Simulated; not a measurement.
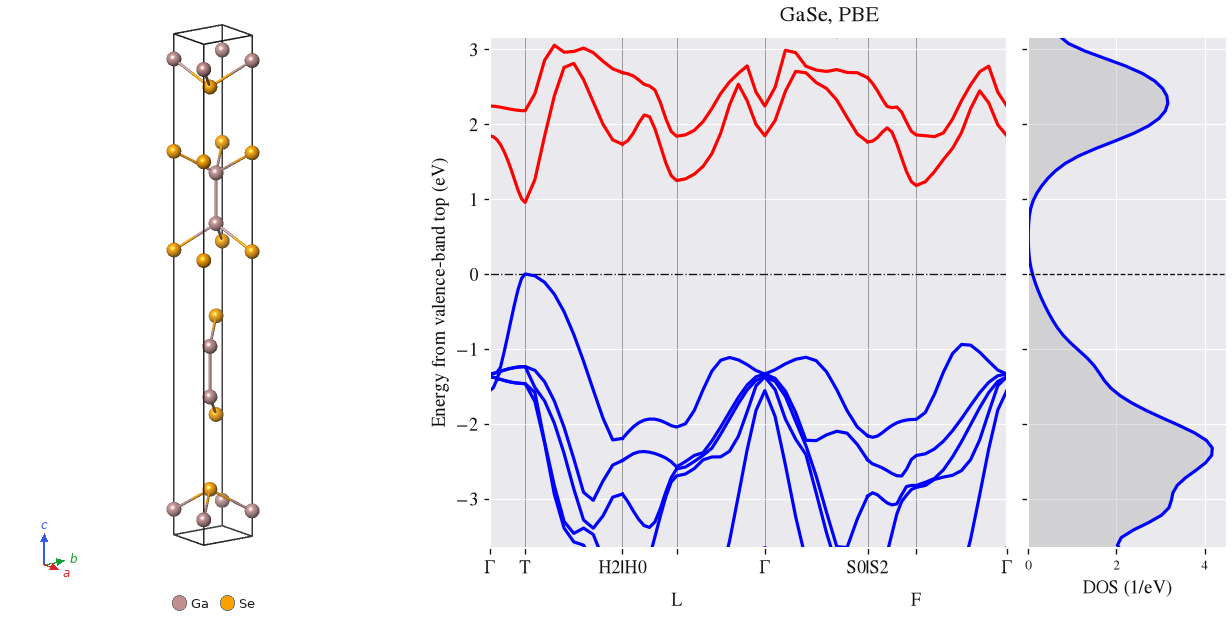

Band structure and density of states, beside the structure. Energies are counted from the top of the valence band. The DOS curve is built from the levels of the k mesh with Gaussians 0.55 eV wide, which also blur the band edges; ripples of that width can come from the mesh.

Input of the run:

```
crystal:
  lattice:
    - [1.8779585791, 1.0842398912, 8.0298776793]
    - [-1.8779585791, 1.0842398912, 8.0298776793]
    - [0.0, -2.1684797823, 8.0298776793]
  atoms:
    - { symbol: Ga, position: [0.9493487665, 0.9493487665, 0.9493487665] }
    - { symbol: Ga, position: [0.0502954173, 0.0502954173, 0.0502954173] }
    - { symbol: Se, position: [0.2346833857, 0.2346833857, 0.2346833857] }
    - { symbol: Se, position: [0.4316724304, 0.4316724304, 0.4316724304] }
kpoints:
  mp_grid: { grid: [8, 8, 8] }
  band_path:
    path:
      - [[0.0, 0.0, 0.0], [-0.5, -0.5, -0.5], [-0.5, -0.1788212939273, -0.8211787060727]]
      - [[-0.1788212939273, 0.1788212939273, -0.5], [-6.195651899539e-17, 8.72247392602e-18, -0.5], [0.0, 0.0, 0.0], [-5.249553353637e-17, 0.3394106469637, -0.3394106469637]]
      - [[-0.3394106469637, 1.744494785204e-17, -0.6605893530363], [-0.5, 1.744494785204e-17, -0.5], [0.0, 0.0, 0.0]]
    npoints: 10
hamiltonian:
  xc: pbe
scf:
  occupations: { method: fermi_dirac, width: 0.02 }
  n_extra_bands: 5
output:
  forces: true
  stress: true
  eigenvalues: true
```

System: GaSe, space group R3m (No. 160), 4 atoms in the primitive cell, relaxed with r2SCAN+rVV10.

PBE, built-in PAW set, no spin polarisation, no spin-orbit coupling, 8×8×8 k mesh, 420 eV cutoff, Fermi-Dirac smearing of 0.02 eV.

Question: Metal, semiconductor or insulator, and what is the gap?

Answer: The bands leave a gap. The gap along this path is 0.96 eV and direct: both edges lie at T.

Question: What are the direct gaps at L, T and Γ?

Answer: The direct gaps are 3.29 eV at L, 0.96 eV at T and 3.18 eV at Γ.

Spin-orbit coupling is left out, which matters for Se. LDA, GGA and most meta-GGA functionals understate gaps. The cell is at 3 GPa in this functional. The cell comes from a database of computed structures, and whether it is the stable form of this composition wasn't checked. In reduced coordinates of the cell that was run, L is (0.5, 0, 0) and F is (0.5, 0.5, 0).

The PBE band structure behind this (4 atoms in its input) took 7.5 s on 4 threads of Arm Neoverse V2, with a peak memory of 0.48 GiB. Launch command: `dft run input.yaml --threads 4 --pin off --max-ram 7372MiB --backend cpu --events-out ev --progress --plain --runs-dir out`. The host was shared, so the time is rough. The program was a development build.
